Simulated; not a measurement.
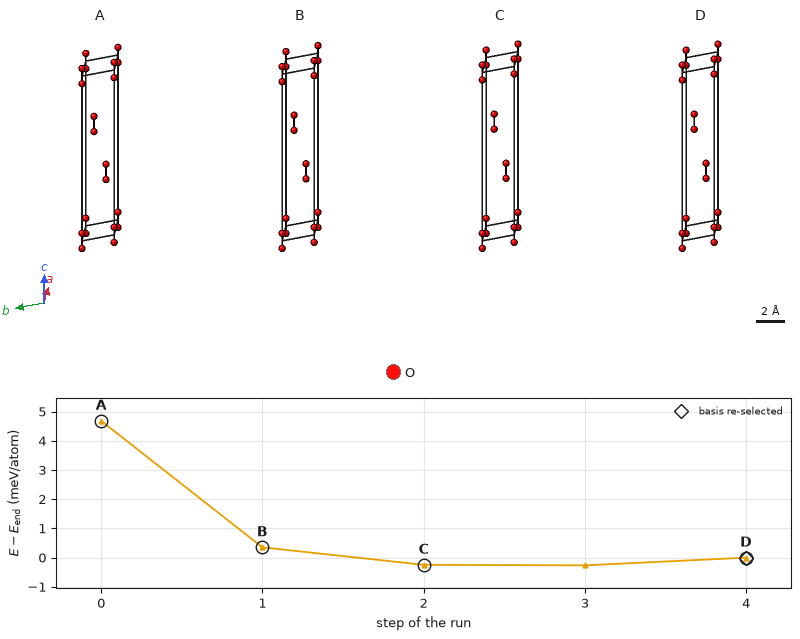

Frames of a relaxation of solid O (set up in R-3m), marked on the history of the run. The picture is a ball-and-stick view of the conventional cell (3 times the calculation's cell), seen from a free direction. Lengths and directions refer to the drawn axes.

Case: volume × 1.10, shape and atoms relaxed.

Method: DFT PBE+D3(BJ), scalar-relativistic, plane waves, PAW.

Input file:
```yaml
crystal:
  lattice:
    - [1.274476098, 0.7358191182, 4.4126084251]
    - [-1.274476098, 0.7358191182, 4.4126084251]
    - [0.0, -1.4716382365, 4.4126084251]
  atoms:
    - { symbol: O, position: [0.0463916349, 0.0463916349, 0.0463916349] }
    - { symbol: O, position: [0.9536083651, 0.9536083651, 0.9536083651] }
basis:
  ecutwfc: 420
kpoints:
  mp_grid: { grid: [21, 21, 21] }
hamiltonian:
  xc: pbe
  dispersion: d3bj
scf:
  occupations: { method: gaussian, width: 0.1 }
output:
  forces: true
  stress: true
  eigenvalues: true
relax:
  adjacent_minimum: "off"
  f_tol: 0.01
  max_steps: 30
  cell: { stress_tol: 0.1, fix: [volume] }
```

Command:
```bash
dft run input.yaml --threads 1 --pin off --max-ram 2560MiB --backend cpu --events-out ev --progress --plain --runs-dir out
```

Q: What happens along the run?

A: The energy falls by 4.7 meV per atom in 3 accepted moves (4 points after the start). Largest force component: 0.98 eV/Å at the start, under 0.0001 eV/Å at the end. Pressure: −3.92 GPa at the start and −0.66 GPa at the end. At 1 point the geometry stayed and the basis and grid were re-selected for the new cell (energy shift of 0.3 meV per atom at most each time). The largest moves relative to the cell, 0.020 Å, are those of O1 and O2. O2 goes along +c. The drawn cell changes at constant volume: a = b 2.549 → 2.523 Å (−1.0 %), c 13.238 → 13.511 Å (+2.1 %). Some distances before and after: O1–O2 1.228 → 1.213 Å. The space group stays R-3m (No. 166). Energy changes below include the shifts from bases selected anew. From step 0 to 1: energy −4.3 meV per atom. From step 1 to 2: energy −0.6 meV per atom. From step 2 to 4: energy +0.2 meV per atom.

| step | E − E(0), meV/atom | largest force component, eV/Å | pressure, GPa | note |
| --- | --- | --- | --- | --- |
| 0 | 0.00 | 0.9778 | -3.92 |  |
| 1 | -4.33 | 0.3177 | -1.79 |  |
| 2 | -4.93 | 0.0622 | -0.45 |  |
| 3 | -4.95 | 0.0020 | -0.64 |  |
| 4 | -4.68 | 0.0000 | -0.66 | same geometry, new basis |

Run time: a run of the PBE+D3(BJ) fixed-volume relaxation behind this (2 atoms in its input) needed 80 s of wall time on one thread of Arm Neoverse V1. The host was shared, and the program was a development build.
